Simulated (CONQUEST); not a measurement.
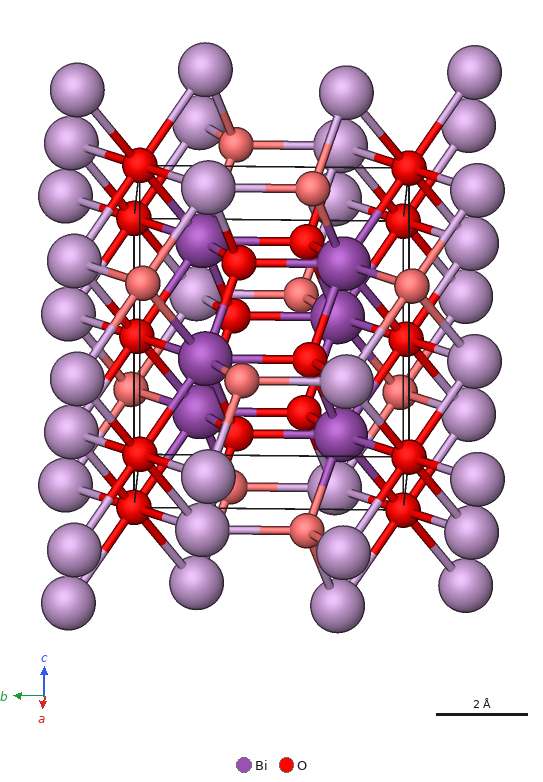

Figure 1. The structure as given in the input (ball-and-stick view of the cell of the calculation, seen at an oblique angle; neighbours outside the cell are drawn fainter). Near neighbours in the crystal (not all of them lie inside the picture): Bi has 7 O at 2.30 to 2.65 Å; O has 6 Bi at 2.65 Å; O has 4 Bi at 2.30 to 2.34 Å.

# Geometry relaxation of Bi$_{2}$O$_{3}$ (part 1 of 2)

Bi$_{2}$O$_{3}$ (10 atoms in the cell), computed with Kohn-Sham DFT of a periodic cell, LDA-VWN, PseudoDojo NC LDA, spin-polarised (CONQUEST 1.3).

The structure derives from a Materials Project entry.

The input
```
IO.Title Bi2O3
IO.Coordinates coords.dat
IO.FractionalAtomicCoords F
IO.Iprint 2
IO.Iprint_init 1
General.NumberOfSpecies 2
General.PseudopotentialType hamann
General.FunctionalType -1007
General.DifferentFunctional T
AtomMove.TypeOfRun sqnm
AtomMove.FullStress T
Grid.GridCutoff 150
DM.SolutionMethod diagon
Diag.MPMesh T
Diag.GammaCentred T
Diag.MPMeshX 3
Diag.MPMeshY 2
Diag.MPMeshZ 2
Diag.kT 0.00099223
minE.SCTolerance 1e-6
SC.MaxIters 100
IO.AtomChargeOutput T
Spin.SpinPolarised T
Spin.FixSpin F
SC.LinearMixingFactor 0.3
SC.MaxPulay 8
AtomMove.NumSteps 30
AtomMove.WriteExtXYZ T
AtomMove.OutputFreq 1
AtomMove.WriteXSF F
AtomMove.MaxForceTol 1e-3
%block ChemicalSpeciesLabel
1 208.980 Bi
2 16.000 O
%endblock
```

Run as:
```bash
Conquest
```

The program's output
```
Simulation cell dimensions:     7.2821 a0 x    11.2009 a0 x    12.6130 a0

      Atomic coordinates (a0)
         Atom         X         Y         Z  Species
            1    0.0000    2.7276    8.4086        1
            2    3.6411    2.7276    2.1022        1
            3    0.0000    8.4733    4.2043        1
            4    3.6411    8.4733   10.5108        1
            5    0.0000    0.0000    0.0000        2
            6    3.6411    0.0000    6.3065        2
            7    0.0000    7.0736    8.4086        2
            8    3.6411    7.0736    2.1022        2
            9    0.0000    4.1273    4.2043        2
           10    3.6411    4.1273   10.5108        2

         Monkhorst-Pack mesh:   3 x   2 x   2 gamma-centred
        This calculation includes non-local pseudopotentials,
         with a maximum core radius of      7.36197103

    Job title: Bi2O3
    Job to be run: SQNM atomic relaxation

    Ground state search:
      Support functions represented with PAO basis
      1:1 PAO to SF mapping
      Spin-polarised electrons; population difference free
      Solving for the K matrix using diagonalisation
      Using Fermi-Dirac smearing

    Integration grid size:     48 x   64 x   72

    Integration grid spacing:  0.152 a0 x 0.175 a0 x 0.175 a0

    Number of species:  2
    --------------------------------------------------------
    |   #  mass (au)  Charge (e)  SF Rad (a0)  NSF  Label  |
    --------------------------------------------------------
    |   1    208.980      15.000        7.708    9  Bi     |
    |   2     16.000       6.000        5.080    4  O      |
    --------------------------------------------------------
          SCF tolerance:                 0.00000100
          SCF iterations:               100

    LibXC version:  6. 2. 2
    Using the LDA functional Slater exchange
    Using the LDA functional Vosko, Wilk & Nusair (VWN5)

           radial cut-off to be used is taken to be max PAO cut-off radius for this species:    7.361971

           greatest ang. mom. for making density from PAOs:  2

           radial cut-off to be used is taken to be max PAO cut-off radius for this species:    4.856058

           greatest ang. mom. for making density from PAOs:  1
    Minimum blocs/proc is     3456. Maximum blocs/proc is     3456
    set_atom_dens: In set_atomic_density, electrons (spin=1):      48.000000000000
    set_atom_dens: In set_atomic_density, electrons (spin=2):      48.000000000000
 matrix_size & matrix_size_padH =           60          60

    Screened ion int: energy:    -326.563263141522 Ha

    sqnm: starting SQNM atomic relaxation
    sqnm: Tolerance:   0.0010 Ha/a0 Maximum steps:   30
      PulayMixSC: Starting Pulay mixing, A_up =  0.300 A_dn =  0.300
      PulayMixSC: Spin populations are to be relaxed.
          Harris-Foulkes Energy            :      -426.907042988848957 Ha
      PulayMixSC: Pulay iteration     1 residual:              0.60498E-02
          Harris-Foulkes Energy            :      -426.329021879430798 Ha
      PulayMixSC: Pulay iteration     2 residual:              0.11676E-02
          Harris-Foulkes Energy            :      -426.308632300300928 Ha
          Free Energy (E-TS)               :      -426.308632838306210 Ha
      PulayMixSC: Pulay iteration     3 residual:              0.32486E-03
          Harris-Foulkes Energy            :      -426.307380762317393 Ha
          Free Energy (E-TS)               :      -426.307380946606315 Ha
      PulayMixSC: Pulay iteration     4 residual:              0.28929E-03
          Harris-Foulkes Energy            :      -426.306920846520541 Ha
      PulayMixSC: Pulay iteration     5 residual:              0.16790E-03
          Harris-Foulkes Energy            :      -426.306634014093561 Ha
          Free Energy (E-TS)               :      -426.306634399203006 Ha
      PulayMixSC: Pulay iteration     6 residual:              0.75137E-04
          Harris-Foulkes Energy            :      -426.306558316127052 Ha
          Free Energy (E-TS)               :      -426.306558553497496 Ha
      PulayMixSC: Pulay iteration     7 residual:              0.85725E-05
          Harris-Foulkes Energy            :      -426.306557805386944 Ha
          Free Energy (E-TS)               :      -426.306558046741088 Ha
      PulayMixSC: Pulay iteration     8 residual:              0.72025E-05
          Harris-Foulkes Energy            :      -426.306557385452209 Ha
          Free Energy (E-TS)               :      -426.306557636598768 Ha
      PulayMixSC: Pulay iteration     9 residual:              0.54213E-06
      PulayMixSC: Reached SCF tolerance of  0.54213E-06 after      9 iterations
      | Number of electrons (u/d)=        48.000025       48.000025
      | GS Energy as E-(1/2)TS   =      -426.306557511025517 Ha
      | Free Energy as E-TS      =      -426.306557636598768 Ha
      |* Harris-Foulkes energy   =      -426.306557385452209 Ha
      |* DFT total energy        =      -426.306557367798064 Ha

      force: Forces on atoms (Ha/a0)
      force:  Atom   X              Y              Z
      force:     1   0.0000000000  -0.0234148136   0.0009901295
      force:     2  -0.0000000001  -0.0234148136   0.0009901294
      force:     3   0.0000000000   0.0234148136  -0.0009901294
      force:     4  -0.0000000001   0.0234148136  -0.0009901297
      force:     5  -0.0000000000   0.0000000000   0.0000000000
      force:     6  -0.0000000000  -0.0000000000  -0.0000000000
      force:     7   0.0000000000  -0.0003846853   0.0012546544
      force:     8  -0.0000000000  -0.0003846853   0.0012546544
      force:     9   0.0000000000   0.0003846853  -0.0012546544
      force:    10  -0.0000000000   0.0003846853  -0.0012546546

      force: Maximum force :        0.02341481(Ha/a0) on atom         2 in y direction
      force: Force Residual:        0.01484528 Ha/a0
      force: Total stress:         -7.87018010     0.00000000    -0.00000000 GPa
                             0.00000000   -10.37071603     0.40709475
                            -0.00000000     0.40709476    -7.82752944
      force: Average pressure:      8.68947519 GPa

      get_E_and_F: Change in energy during last step of electronic optimisation:  0.41993E-06

    GeomOpt - Iter:    0 MaxF:   0.02341481 Ha/a0 E:    -426.30655739 Ha dE:     0.00000000 Ha

      back_lm: Initial energy is      -426.306557 Ha
      PulayMixSC: Starting Pulay mixing, A_up =  0.300 A_dn =  0.300
      PulayMixSC: Spin populations are to be relaxed.
          Harris-Foulkes Energy            :      -426.308565832179397 Ha
          Free Energy (E-TS)               :      -426.308566152170215 Ha
      PulayMixSC: Pulay iteration     1 residual:              0.11560E-03
          Harris-Foulkes Energy            :      -426.308612700347680 Ha
          Free Energy (E-TS)               :      -426.308613161565745 Ha
      PulayMixSC: Pulay iteration     2 residual:              0.13037E-03
          Harris-Foulkes Energy            :      -426.308462607705678 Ha
          Free Energy (E-TS)               :      -426.308462927698940 Ha
      PulayMixSC: Pulay iteration     3 residual:              0.22222E-04
          Harris-Foulkes Energy            :      -426.308459537671752 Ha
          Free Energy (E-TS)               :      -426.308459864777149 Ha
      PulayMixSC: Pulay iteration     4 residual:              0.10170E-04
          Harris-Foulkes Energy            :      -426.308458704212683 Ha
          Free Energy (E-TS)               :      -426.308459035902615 Ha
      PulayMixSC: Pulay iteration     5 residual:              0.13593E-05
          Harris-Foulkes Energy            :      -426.308458670996401 Ha
          Free Energy (E-TS)               :      -426.308459002448330 Ha
      PulayMixSC: Pulay iteration     6 residual:              0.45517E-06
      PulayMixSC: Reached SCF tolerance of  0.45517E-06 after      6 iterations
      | Number of electrons (u/d)=        48.000027       48.000027
      | GS Energy as E-(1/2)TS   =      -426.308458836722366 Ha
      | Free Energy as E-TS      =      -426.308459002448330 Ha
      |* Harris-Foulkes energy   =      -426.308458670996401 Ha
      |* DFT total energy        =      -426.308458663516149 Ha
      get_E_and_F: Change in energy during last step of electronic optimisation:  0.33216E-07

      force: Forces on atoms (Ha/a0)
      force:  Atom   X              Y              Z
      force:     1  -0.0000000000  -0.0168752303   0.0008645042
      force:     2   0.0000000000  -0.0168752302   0.0008645044
      force:     3  -0.0000000000   0.0168752302  -0.0008645045
      force:     4   0.0000000000   0.0168752303  -0.0008645042
      force:     5  -0.0000000000  -0.0000000001  -0.0000000001
      force:     6  -0.0000000000   0.0000000001   0.0000000001
      force:     7  -0.0000000000  -0.0009065417   0.0010530189
      force:     8  -0.0000000000  -0.0009065416   0.0010530188
      force:     9  -0.0000000000   0.0009065416  -0.0010530188
      force:    10  -0.0000000000   0.0009065417  -0.0010530189

      force: Maximum force :        0.01687523(Ha/a0) on atom         1 in y direction
      force: Force Residual:        0.01072290 Ha/a0
      force: Total stress:         -7.60337336     0.00000000    -0.00000000 GPa
                             0.00000000    -9.52414877     0.36240417
                            -0.00000000     0.36240417    -7.45355075
      force: Average pressure:      8.19369096 GPa

      back_lm: Exit after    1 iterations with energy      -426.308459 Ha

      Simulation cell dimensions:     7.2821 a0 x    11.2009 a0 x    12.6130 a0

      Atomic coordinates (a0)
         Atom         X         Y         Z  Species
            1    0.0000    2.7042    8.4096        1
            2    3.6411    2.7042    2.1032        1
            3    0.0000    8.4967    4.2033        1
            4    3.6411    8.4967   10.5098        1
            5   -0.0000    0.0000    0.0000        2
            6    3.6411   -0.0000    6.3065        2
            7    0.0000    7.0732    8.4099        2
            8    3.6411    7.0732    2.1034        2
            9    0.0000    4.1277    4.2031        2
           10    3.6411    4.1277   10.5096        2
    sqnm: search direction has magnitude          0.00869594

    GeomOpt - Iter:    1 MaxF:   0.01687523 Ha/a0 E:    -426.30845867 Ha dE:    -0.00190129 Ha

    Force Residual:              0.01072290 Ha/a0
    Maximum force:               0.01687523 Ha/a0
    Force tolerance:             0.00100000 Ha/a0
    Energy change:              -0.00190129 Ha
      single_step: initial energy is      -426.308459 Ha
      PulayMixSC: Starting Pulay mixing, A_up =  0.300 A_dn =  0.300
      PulayMixSC: Spin populations are to be relaxed.
          Harris-Foulkes Energy            :      -426.309321613276893 Ha
          Free Energy (E-TS)               :      -426.309321997784082 Ha
      PulayMixSC: Pulay iteration     1 residual:              0.68184E-04
          Harris-Foulkes Energy            :      -426.309338962353877 Ha
          Free Energy (E-TS)               :      -426.309339436372454 Ha
      PulayMixSC: Pulay iteration     2 residual:              0.77804E-04
          Harris-Foulkes Energy            :      -426.309285780658854 Ha
          Free Energy (E-TS)               :      -426.309286165462083 Ha
      PulayMixSC: Pulay iteration     3 residual:              0.12395E-04
          Harris-Foulkes Energy            :      -426.309284708688097 Ha
          Free Energy (E-TS)               :      -426.309285097734971 Ha
      PulayMixSC: Pulay iteration     4 residual:              0.57600E-05
          Harris-Foulkes Energy            :      -426.309284294380518 Ha
          Free Energy (E-TS)               :      -426.309284686397746 Ha
      PulayMixSC: Pulay iteration     5 residual:              0.75923E-06
      PulayMixSC: Reached SCF tolerance of  0.75923E-06 after      5 iterations
      | Number of electrons (u/d)=        48.000025       48.000025
      | GS Energy as E-(1/2)TS   =      -426.309284490389132 Ha
      | Free Energy as E-TS      =      -426.309284686397746 Ha
      |* Harris-Foulkes energy   =      -426.309284294380518 Ha
      |* DFT total energy        =      -426.309284281925329 Ha
      get_E_and_F: Change in energy during last step of electronic optimisation:  0.41431E-06

      force: Forces on atoms (Ha/a0)
      force:  Atom   X              Y              Z
      force:     1  -0.0000000000  -0.0127669800   0.0006939740
      force:     2  -0.0000000000  -0.0127669795   0.0006939749
      force:     3   0.0000000000   0.0127669795  -0.0006939749
      force:     4  -0.0000000000   0.0127669800  -0.0006939739
      force:     5   0.0000000000  -0.0000000003  -0.0000000002
      force:     6  -0.0000000000   0.0000000003   0.0000000002
      force:     7  -0.0000000000  -0.0010297805   0.0008552389
      force:     8  -0.0000000000  -0.0010297803   0.0008552386
      force:     9   0.0000000000   0.0010297803  -0.0008552386
      force:    10  -0.0000000000   0.0010297805  -0.0008552389

      force: Maximum force :        0.01276698(Ha/a0) on atom         1 in y direction
      force: Force Residual:        0.00813066 Ha/a0
      force: Total stress:         -7.49457219     0.00000000     0.00000000 GPa
                            -0.00000000    -9.05428535     0.34606242
                             0.00000000     0.34606242    -7.27839796
      force: Average pressure:      7.94241850 GPa

      Simulation cell dimensions:     7.2821 a0 x    11.2009 a0 x    12.6130 a0

      Atomic coordinates (a0)
         Atom         X         Y         Z  Species
            1   -0.0000    2.6905    8.4104        1
            2    3.6411    2.6905    2.1039        1
            3   -0.0000    8.5104    4.2026        1
            4    3.6411    8.5104   10.5091        1
            5   -0.0000   -0.0000   -0.0000        2
            6    3.6411    0.0000    6.3065        2
            7   -0.0000    7.0723    8.4108        2
            8    3.6411    7.0723    2.1043        2
            9    0.0000    4.1286    4.2022        2
           10    3.6411    4.1286   10.5087        2
    sqnm: search direction has magnitude          0.02435166

    GeomOpt - Iter:    2 MaxF:   0.01276698 Ha/a0 E:    -426.30928429 Ha dE:    -0.00082562 Ha
```

Cost: the LDA-VWN relaxation behind this took 2.2 min on one thread of Intel Xeon Platinum 8488C (Sapphire Rapids). The host was shared, so the time is rough.
